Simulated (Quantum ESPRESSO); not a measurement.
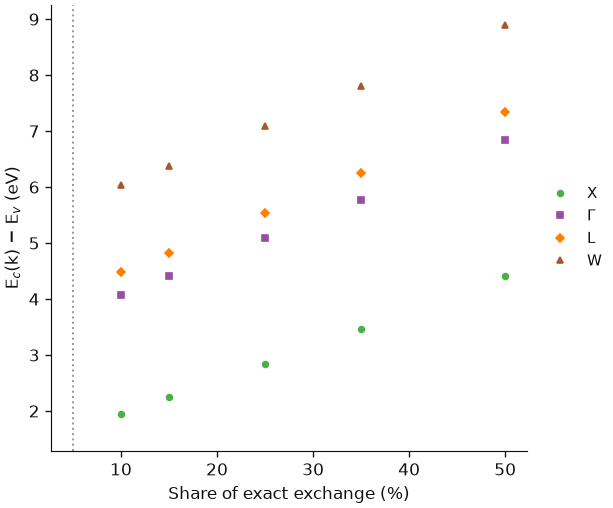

Lowest conduction level at each named k point, counted from the valence-band top at Γ. One run is left out (dotted line).

System: zincblende BP, space group F-43m (No. 216), 2 atoms in the primitive cell; cubic a = 4.538 Å. The share of exact exchange is varied in an unscreened hybrid of PBE base. Quantum ESPRESSO; SG15 PBE 1.2, no spin polarisation, no spin-orbit coupling, 4×4×4 k mesh, 952 eV cutoff, fixed occupations.

| exact exchange | X (eV) | Γ (eV) | L (eV) | W (eV) |
| --- | --- | --- | --- | --- |
| 10 % | 1.94 | 4.07 | 4.48 | 6.03 |
| 15 % | 2.24 | 4.40 | 4.83 | 6.38 |
| 25 % | 2.85 | 5.08 | 5.54 | 7.09 |
| 35 % | 3.46 | 5.78 | 6.25 | 7.81 |
| 50 % | 4.41 | 6.84 | 7.34 | 8.90 |

Question: Fill in the row for 5 %.

Answer: Fits through the other points give 1.63 eV at X (a straight line), 3.74 eV at Γ (a parabola), 4.11 eV at L (a straight line) and 5.66 eV at W (a straight line). The run itself gives 1.65, 3.74, 4.14 and 5.68 eV, within 0.03 eV of the estimates.

The k mesh is coarse, so the values aren't converged, least of all with exact exchange. The potentials were made for another functional. The lowest empty level at Γ is threefold here, not the s-like one.

Run times: 6 timed runs behind this (inputs of 2 atoms) needed 14 to 32 s of wall time each (median 21 s), on 2 MPI ranks of Intel Xeon Platinum 8488C (Sapphire Rapids). The hosts were shared with other jobs, which can slow a run. Quantum ESPRESSO was version 7.5.
